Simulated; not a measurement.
BaTiO$_{3}$: molecular dynamics (part 1 of 4)

The run: molecular dynamics of BaTiO$_{3}$ (Amm2, 20 atoms in the cell). Method and program: DFT, r2SCAN, plane waves, PAW.

The structure derives from an entry of the Crystallography Open Database. The run did not end well. The geometry comes from this level: r2SCAN. It belongs to a series of runs on one base structure; here: npt_langevin at 1700 K. Figures and captions count atoms from 1; the log counts them from 0 in places.

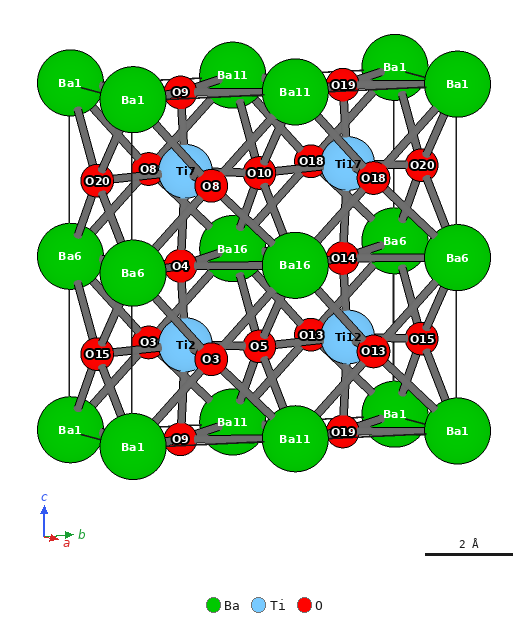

The structure as given in the input (ball-and-stick view of the cell of the calculation, seen slightly off an axis; atoms are numbered from 1 in the order of the input).

Input:
```yaml
crystal:
  lattice:
    - [3.963414398, 0.0, 0.0]
    - [0.0, 5.7154925229, 5.7484216848]
    - [0.0, -5.7154925229, 5.7484216848]
  atoms:
    - { symbol: Ba, position: [0.0, 0.0042061503, 0.0042061503] }
    - { symbol: Ti, position: [0.5, 0.2619803632, 0.2619803632] }
    - { symbol: O, position: [0.0, 0.2451942104, 0.2451942104] }
    - { symbol: O, position: [0.5, 0.2469863199, 0.4900729562] }
    - { symbol: O, position: [0.5, 0.4900729562, 0.2469863199] }
    - { symbol: Ba, position: [0.0, 0.0042061503, 0.5042061503] }
    - { symbol: Ti, position: [0.5, 0.2619803632, 0.7619803632] }
    - { symbol: O, position: [0.0, 0.2451942104, 0.7451942104] }
    - { symbol: O, position: [0.5, 0.2469863199, 0.9900729562] }
    - { symbol: O, position: [0.5, 0.4900729562, 0.7469863199] }
    - { symbol: Ba, position: [0.0, 0.5042061503, 0.0042061503] }
    - { symbol: Ti, position: [0.5, 0.7619803632, 0.2619803632] }
    - { symbol: O, position: [0.0, 0.7451942104, 0.2451942104] }
    - { symbol: O, position: [0.5, 0.7469863199, 0.4900729562] }
    - { symbol: O, position: [0.5, 0.9900729562, 0.2469863199] }
    - { symbol: Ba, position: [0.0, 0.5042061503, 0.5042061503] }
    - { symbol: Ti, position: [0.5, 0.7619803632, 0.7619803632] }
    - { symbol: O, position: [0.0, 0.7451942104, 0.7451942104] }
    - { symbol: O, position: [0.5, 0.7469863199, 0.9900729562] }
    - { symbol: O, position: [0.5, 0.9900729562, 0.7469863199] }
kpoints:
  mp_grid: { grid: [4, 2, 2] }
hamiltonian:
  xc: r2scan
scf:
  occupations: { method: fermi_dirac, width: 0.146 }
md:
  ensemble: npt_langevin
  temperature: 1700
  timestep: 1.0
  n_steps: 30
  initial_velocities: maxwell_boltzmann
  seed: 8981
```

Machine: 4 threads of Arm Neoverse V1, 24 GiB of memory available, shared host.

Launch command:
```bash
dft run input.yaml --threads 4 --pin off --max-ram 5529MiB --backend cpu --events-out ev --progress --plain --runs-dir out
```

What the program printed:
```
Warning: md: disabling space-group detection — thermal motion breaks the input geometry's symmetry, so no spatial operation reduces the k-mesh or symmetrises the density; time reversal is kept, so that k and −k are solved as one point where they differ and the mesh holds both, and exact exchange and, on two spinor components, a DFT+U term hold to it where the run has them: on two components no moment then forms, and a state that bears one, which a typed moment (crystal.atoms[].spin; refused beside efield: under a hybrid functional) reaches, can lie lower, under hf by electronvolts; crystal.symmetry.detect: false (a key that needs symmetry detection or time reversal refuses this as the deck is read) with time_reversal: false beside it drops time reversal too
band count auto-derived: 102 (N_el = 160.0; filled up to band 80; 100 by the electrons, moments and atoms)
Engine: dft, aarch64-unknown-linux-gnu
Pseudopotentials: kind: paw
Pseudopotential: Ba, paw, valence charge 10, recommended cutoff 500 eV (meta_gga), Ba.paw
Pseudopotential: Ti, paw, valence charge 12, recommended cutoff 500 eV (meta_gga), Ti.paw
Pseudopotential: O, paw, valence charge 6, recommended cutoff 500 eV (meta_gga), O.paw
Functional definition: r2SCAN
  parameter k0 = 0.174
  parameter k1 = 0.065
  parameter a1 = 4.9479
  exchange = r2scan_x(k0 = k0, k1 = k1, a1 = a1)
  correlation = r2scan_c
Crystal: 20 atoms, lattice volume = 260.436 Å³
Basis set: ecut = 500 eV (smoothed over ±3.0 %; plane waves to 520.2 eV, density to 2080.8 eV), 7019 PW (Γ), exchange–correlation on 120×256×256 points (64 copies of the dense FFT grid, shifted against one another)
Bands: 102, of which v1, the nominal top of the filled ones, is band 80 counted from 1 (79 counted from 0)
Symmetry: 1 space group operations
k-points: 12 of 16 (time reversal used)
Non-local potential: Ba, projectors of the file, l = 0: 3, l = 1: 2, l = 2: 2, l = 3: 2
Non-local potential: Ti, projectors of the file, l = 0: 3, l = 1: 2, l = 2: 3, l = 3: 1
Non-local potential: O, projectors of the file, l = 0: 2, l = 1: 2, l = 2: 1
PAW form: soft (Blöchl's): semilocal exchange-correlation on the pseudo side does not see the compensation charge
PAW frozen core: Ba, regenerated for the run's functional (the file was generated under x = pbe(κ = 0.804, μ = 0.2195149727645171), c = pbe(β = 0.06672455060314922))
PAW frozen core: Ti, regenerated for the run's functional (the file was generated under x = pbe(κ = 0.804, μ = 0.2195149727645171), c = pbe(β = 0.06672455060314922))
PAW frozen core: O, regenerated for the run's functional (the file was generated under x = pbe(κ = 0.804, μ = 0.2195149727645171), c = pbe(β = 0.06672455060314922))
PAW one-centre angular grid: Ba, 302 points (default); XC on 160 Gauss nodes
PAW one-centre angular grid: Ti, 590 points (default); XC on 160 Gauss nodes
PAW one-centre angular grid: O, 302 points (default); XC on 160 Gauss nodes
Initial density: superposition of atomic densities (neutral atoms: chi_scale 0, normalization atom), corrected by the library's trained network
Initial wavefunctions: pseudopotential atomic-orbital guess
Functional: x = r2scan, c = r2scan; τ floored in thin density (d = 2e-4 eV/Å³)
SCF iter   1: F=—  HF=-40734.944689 eV  |F-HF|=—  |Δ(HF+E_count)|=         —  Δρ=2.08e-2  dr2=1.42e0  dr2_τ=9.78e-1  ethr=1.77e-3  ⟨swp⟩=6.3  Hψ=5240  notcnv=0
preconditioner: auto → Resta (q_TF=auto, 2.516 Å⁻¹)  ε∞=4.8  [insulator: Δε(μ)=3.131 eV  Ē_g=13.353 eV  σ=0.146 eV  W_gap=1.00  n_scr=78 (ndim 8)  ℏωp=26.0 eV  f_vac=0.000  D(μ)=0.00/eV (n_scr^D=0)  ε∞_Penn≈4.8]
SCF iter   2: F=—  HF=-40735.362209 eV  |F-HF|=—  |Δ(HF+E_count)|=   4.18e-1  Δρ=1.11e-2  dr2=1.98e-1  dr2_τ=7.92e-2  ethr=8.90e-4  ⟨swp⟩=3.9  Hψ=2648  notcnv=0  defer=41
SCF iter   3: F=—  HF=-40735.335033 eV  |F-HF|=—  |Δ(HF+E_count)|=   2.72e-2  Δρ=3.55e-3  dr2=2.23e-2  dr2_τ=1.69e-3  ethr=1.24e-4  ⟨swp⟩=2.0  Hψ=1837  notcnv=0  defer=41
SCF iter   4: F=—  HF=-40735.332097 eV  |F-HF|=—  |Δ(HF+E_count)|=   2.94e-3  Δρ=1.48e-3  dr2=4.08e-3  dr2_τ=6.21e-4  ethr=1.39e-5  ⟨swp⟩=2.0  Hψ=1912  notcnv=0  defer=41
SCF iter   5: F=—  HF=-40735.331527 eV  |F-HF|=—  |Δ(HF+E_count)|=   5.70e-4  Δρ=3.37e-4  dr2=2.27e-4  dr2_τ=1.94e-5  ethr=2.55e-6  ⟨swp⟩=2.4  Hψ=1726  notcnv=0  defer=41
SCF iter   6: F=—  HF=-40735.331557 eV  |F-HF|=—  |Δ(HF+E_count)|=   3.01e-5  Δρ=1.56e-4  dr2=5.62e-5  dr2_τ=7.49e-6  ethr=1.42e-7  ⟨swp⟩=2.0  Hψ=1852  notcnv=0  defer=41
SCF iter   7: F=—  HF=-40735.331515 eV  |F-HF|=—  |Δ(HF+E_count)|=   4.24e-5  Δρ=5.33e-5  dr2=8.31e-6  dr2_τ=4.25e-7  ethr=3.51e-8  ⟨swp⟩=2.0  Hψ=1742  notcnv=0  defer=41
SCF iter   8: F=—  HF=-40735.331755 eV  |F-HF|=—  |Δ(HF+E_count)|=   2.40e-4  Δρ=1.56e-5  dr2=7.16e-7  dr2_τ=4.93e-8  ethr=5.19e-9  ⟨swp⟩=2.0  Hψ=1716  notcnv=0  defer=41
SCF iter   9: F=—  HF=-40735.331755 eV  |F-HF|=—  |Δ(HF+E_count)|=   8.85e-8  Δρ=4.06e-6  dr2=4.63e-8  dr2_τ=1.36e-9  ethr=4.47e-10  ⟨swp⟩=2.2  Hψ=1840  notcnv=0  defer=41
SCF iter  10: F=-40735.331755 eV  HF=-40735.331755 eV  |F-HF|=4.93e-9  |Δ(HF+E_count)|=   5.35e-9  Δρ=1.41e-6  dr2=5.62e-9  dr2_τ=4.98e-10  ethr=1.25e-11  ⟨swp⟩=4.7  Hψ=4135  notcnv=0
SCF 1 converged in 10 iterations: F = -40735.331755 eV  dr2 = 5.62e-9
  greatest PAW one-centre occupation: 1.000 electrons in one spin orbital (limit 2), on the Ti atom at site 6 (counted from 0), in its partial waves of l = 1
md step     0: t =     0.00 fs  T =  1615.0 K  F+E_penalty+E_count = -40735.33175467 eV  E_kin = 4.175098 eV  conserved = -40731.97151260 eV  P_inst = 1.7222 GPa  V = 260.4364 Å³  selection 1  (10 SCF iters)
Initial density: handed on by an earlier stage of this run
Initial wavefunctions: those handed on with the density
iter 1 solved again at ethr=5.47e-6 eV; its pass at ethr=3.10e-3 eV (dr2=8.75e-3 eV) is discarded
SCF iter   1: F=—  HF=-40735.297012 eV  |F-HF|=—  |Δ(HF+E_count)|=         —  Δρ=2.12e-3  dr2=9.58e-3  dr2_τ=1.48e-1  ethr=5.47e-6  ⟨swp⟩=2.0  Hψ=6283  notcnv=0
preconditioner: auto → Resta (q_TF=auto, 2.516 Å⁻¹)  ε∞=5.0  [insulator: Δε(μ)=2.637 eV  Ē_g=12.986 eV  σ=0.146 eV  W_gap=1.00  n_scr=78 (ndim 8)  ℏωp=26.0 eV  f_vac=0.000  D(μ)=0.00/eV (n_scr^D=0)  ε∞_Penn≈5.0]
SCF iter   2: F=—  HF=-40735.308113 eV  |F-HF|=—  |Δ(HF+E_count)|=   1.11e-2  Δρ=1.12e-3  dr2=2.04e-3  dr2_τ=3.35e-4  ethr=5.47e-6  ⟨swp⟩=2.0  Hψ=2184  notcnv=0
SCF iter   3: F=—  HF=-40735.308104 eV  |F-HF|=—  |Δ(HF+E_count)|=   8.50e-6  Δρ=5.97e-4  dr2=7.96e-4  dr2_τ=9.63e-5  ethr=1.28e-6  ⟨swp⟩=2.0  Hψ=1791  notcnv=0
SCF iter   4: F=—  HF=-40735.308118 eV  |F-HF|=—  |Δ(HF+E_count)|=   1.34e-5  Δρ=1.77e-4  dr2=6.99e-5  dr2_τ=1.40e-5  ethr=4.97e-7  ⟨swp⟩=2.4  Hψ=1848  notcnv=0
SCF iter   5: F=—  HF=-40735.308138 eV  |F-HF|=—  |Δ(HF+E_count)|=   2.03e-5  Δρ=6.63e-5  dr2=7.48e-6  dr2_τ=1.07e-6  ethr=4.37e-8  ⟨swp⟩=2.0  Hψ=1928  notcnv=0
SCF iter   6: F=—  HF=-40735.308363 eV  |F-HF|=—  |Δ(HF+E_count)|=   2.25e-4  Δρ=3.18e-5  dr2=2.12e-6  dr2_τ=3.02e-7  ethr=4.68e-9  ⟨swp⟩=2.0  Hψ=1922  notcnv=0
SCF iter   7: F=—  HF=-40735.308363 eV  |F-HF|=—  |Δ(HF+E_count)|=   3.18e-7  Δρ=1.07e-5  dr2=2.84e-7  dr2_τ=3.57e-8  ethr=1.33e-9  ⟨swp⟩=2.0  Hψ=1899  notcnv=0
SCF iter   8: F=—  HF=-40735.308363 eV  |F-HF|=—  |Δ(HF+E_count)|=   2.74e-9  Δρ=4.89e-6  dr2=5.04e-8  dr2_τ=6.25e-9  ethr=1.78e-10  ⟨swp⟩=2.0  Hψ=1738  notcnv=0
SCF iter   9: F=-40735.308363 eV  HF=-40735.308363 eV  |F-HF|=5.68e-10  |Δ(HF+E_count)|=   6.53e-9  Δρ=1.56e-6  dr2=5.11e-9  dr2_τ=6.69e-10  ethr=1.25e-11  ⟨swp⟩=4.0  Hψ=4133  notcnv=0
SCF 2 converged in 9 iterations: F = -40735.308363 eV  dr2 = 5.11e-9
  greatest PAW one-centre occupation: 1.000 electrons in one spin orbital (limit 2), on the Ti atom at site 1 (counted from 0), in its partial waves of l = 1
md step     1: t =     1.00 fs  T =  1552.9 K  F+E_penalty+E_count = -40735.30836343 eV  E_kin = 4.014479 eV  conserved = -40731.97113676 eV  P_inst = 1.5888 GPa  V = 260.4362 Å³  selection 1  (9 SCF iters)
[... from here on the SCF iterations and repeated set-up lines of each step are left out, up to the last step ...]
SCF 3 converged in 9 iterations: F = -40735.241848 eV  dr2 = 5.40e-9
md step     2: t =     2.00 fs  T =  1604.3 K  F+E_penalty+E_count = -40735.24184809 eV  E_kin = 4.147521 eV  conserved = -40731.97103601 eV  P_inst = 1.6295 GPa  V = 260.4565 Å³  selection 1  (9 SCF iters)
SCF 4 converged in 9 iterations: F = -40735.137475 eV  dr2 = 6.27e-9
md step     3: t =     3.00 fs  T =  1554.9 K  F+E_penalty+E_count = -40735.13747472 eV  E_kin = 4.019613 eV  conserved = -40731.97035748 eV  P_inst = 1.6136 GPa  V = 260.4826 Å³  selection 1  (9 SCF iters)
SCF 5 converged in 9 iterations: F = -40735.006653 eV  dr2 = 6.18e-9
md step     4: t =     4.00 fs  T =  1478.8 K  F+E_penalty+E_count = -40735.00665294 eV  E_kin = 3.822998 eV  conserved = -40731.96951620 eV  P_inst = 1.6114 GPa  V = 260.5180 Å³  selection 1  (9 SCF iters)
SCF 6 converged in 6 iterations: F = -40734.855102 eV  dr2 = 1.76e-8
md step     5: t =     5.00 fs  T =  1358.9 K  F+E_penalty+E_count = -40734.85510188 eV  E_kin = 3.513109 eV  conserved = -40731.96929436 eV  P_inst = 1.5754 GPa  V = 260.6173 Å³  selection 1  (6 SCF iters)
SCF 7 converged in 7 iterations: F = -40734.683029 eV  dr2 = 2.04e-9
md step     6: t =     6.00 fs  T =  1396.2 K  F+E_penalty+E_count = -40734.68302926 eV  E_kin = 3.609364 eV  conserved = -40731.96902205 eV  P_inst = 1.6993 GPa  V = 260.7842 Å³  selection 1  (7 SCF iters)
SCF 8 converged in 7 iterations: F = -40734.495969 eV  dr2 = 3.98e-9
md step     7: t =     7.00 fs  T =  1345.3 K  F+E_penalty+E_count = -40734.49596895 eV  E_kin = 3.477987 eV  conserved = -40731.96861463 eV  P_inst = 1.7563 GPa  V = 260.9502 Å³  selection 1  (7 SCF iters)
SCF 9 converged in 7 iterations: F = -40734.304601 eV  dr2 = 8.34e-9
md step     8: t =     8.00 fs  T =  1320.5 K  F+E_penalty+E_count = -40734.30460069 eV  E_kin = 3.413817 eV  conserved = -40731.96809180 eV  P_inst = 1.8584 GPa  V = 261.0732 Å³  selection 1  (7 SCF iters)
SCF 10 converged in 7 iterations: F = -40734.125407 eV  dr2 = 8.78e-9
md step     9: t =     9.00 fs  T =  1122.9 K  F+E_penalty+E_count = -40734.12540708 eV  E_kin = 2.903032 eV  conserved = -40731.96749759 eV  P_inst = 1.7256 GPa  V = 261.2191 Å³  selection 1  (7 SCF iters)
SCF 11 converged in 9 iterations: F = -40733.960561 eV  dr2 = 1.30e-8
md step    10: t =    10.00 fs  T =  1026.6 K  F+E_penalty+E_count = -40733.96056089 eV  E_kin = 2.653894 eV  conserved = -40731.96728526 eV  P_inst = 1.6490 GPa  V = 261.4328 Å³  selection 1  (9 SCF iters)
SCF 12 converged in 6 iterations: F = -40733.813329 eV  dr2 = 1.46e-8
md step    11: t =    11.00 fs  T =   905.9 K  F+E_penalty+E_count = -40733.81332916 eV  E_kin = 2.342025 eV  conserved = -40731.96705865 eV  P_inst = 1.5062 GPa  V = 261.6806 Å³  selection 1  (6 SCF iters)
SCF 13 converged in 7 iterations: F = -40733.688167 eV  dr2 = 5.18e-9
md step    12: t =    12.00 fs  T =   906.0 K  F+E_penalty+E_count = -40733.68816656 eV  E_kin = 2.342081 eV  conserved = -40731.96713403 eV  P_inst = 1.4642 GPa  V = 261.9275 Å³  selection 1  (7 SCF iters)
SCF 14 converged in 6 iterations: F = -40733.577545 eV  dr2 = 1.94e-8
md step    13: t =    13.00 fs  T =   827.3 K  F+E_penalty+E_count = -40733.57754471 eV  E_kin = 2.138797 eV  conserved = -40731.96705684 eV  P_inst = 1.3223 GPa  V = 262.1806 Å³  selection 1  (6 SCF iters)
SCF 15 converged in 7 iterations: F = -40733.483242 eV  dr2 = 1.44e-8
md step    14: t =    14.00 fs  T =   820.6 K  F+E_penalty+E_count = -40733.48324166 eV  E_kin = 2.121481 eV  conserved = -40731.96710562 eV  P_inst = 1.2417 GPa  V = 262.4558 Å³  selection 1  (7 SCF iters)
SCF 16 converged in 7 iterations: F = -40733.409101 eV  dr2 = 4.26e-9
md step    15: t =    15.00 fs  T =   846.5 K  F+E_penalty+E_count = -40733.40910126 eV  E_kin = 2.188396 eV  conserved = -40731.96752503 eV  P_inst = 1.1777 GPa  V = 262.7632 Å³  selection 1  (7 SCF iters)
SCF 17 converged in 7 iterations: F = -40733.357146 eV  dr2 = 2.36e-9
md step    16: t =    16.00 fs  T =   840.7 K  F+E_penalty+E_count = -40733.35714639 eV  E_kin = 2.173348 eV  conserved = -40731.96810665 eV  P_inst = 1.0102 GPa  V = 263.1293 Å³  selection 1  (7 SCF iters)
SCF 18 converged in 7 iterations: F = -40733.325200 eV  dr2 = 8.98e-9
md step    17: t =    17.00 fs  T =   890.7 K  F+E_penalty+E_count = -40733.32520048 eV  E_kin = 2.302669 eV  conserved = -40731.96837186 eV  P_inst = 0.8604 GPa  V = 263.5322 Å³  selection 1  (7 SCF iters)
SCF 19 converged in 6 iterations: F = -40733.301150 eV  dr2 = 1.98e-8
md step    18: t =    18.00 fs  T =   867.0 K  F+E_penalty+E_count = -40733.30114951 eV  E_kin = 2.241494 eV  conserved = -40731.96831796 eV  P_inst = 0.6624 GPa  V = 263.9309 Å³  selection 1  (6 SCF iters)
SCF 20 converged in 7 iterations: F = -40733.273941 eV  dr2 = 1.35e-8
md step    19: t =    19.00 fs  T =   932.7 K  F+E_penalty+E_count = -40733.27394114 eV  E_kin = 2.411276 eV  conserved = -40731.96846265 eV  P_inst = 0.5599 GPa  V = 264.3817 Å³  selection 1  (7 SCF iters)
SCF 21 converged in 9 iterations: F = -40733.245208 eV  dr2 = 6.98e-9
md step    20: t =    20.00 fs  T =   880.7 K  F+E_penalty+E_count = -40733.24520839 eV  E_kin = 2.276815 eV  conserved = -40731.96805955 eV  P_inst = 0.3456 GPa  V = 264.8901 Å³  selection 1  (9 SCF iters)
SCF 22 converged in 6 iterations: F = -40733.217957 eV  dr2 = 1.07e-8
md step    21: t =    21.00 fs  T =   809.9 K  F+E_penalty+E_count = -40733.21795654 eV  E_kin = 2.093872 eV  conserved = -40731.96776634 eV  P_inst = 0.1381 GPa  V = 265.4115 Å³  selection 1  (6 SCF iters)
SCF 23 converged in 6 iterations: F = -40733.189441 eV  dr2 = 1.77e-8
md step    22: t =    22.00 fs  T =   703.8 K  F+E_penalty+E_count = -40733.18944085 eV  E_kin = 1.819457 eV  conserved = -40731.96750740 eV  P_inst = -0.1115 GPa  V = 265.9672 Å³  selection 1  (6 SCF iters)
SCF 24 converged in 6 iterations: F = -40733.157038 eV  dr2 = 1.71e-8
md step    23: t =    23.00 fs  T =   640.7 K  F+E_penalty+E_count = -40733.15703833 eV  E_kin = 1.656321 eV  conserved = -40731.96730877 eV  P_inst = -0.3226 GPa  V = 266.5911 Å³  selection 1  (6 SCF iters)
SCF 25 converged in 7 iterations: F = -40733.126647 eV  dr2 = 6.08e-9
```

The r2SCAN dynamics run behind this (20 atoms in its input) was stopped at its time limit after 7.6 min of wall time on 4 threads of Arm Neoverse V1. The machine was shared with other jobs. The program was a development build.
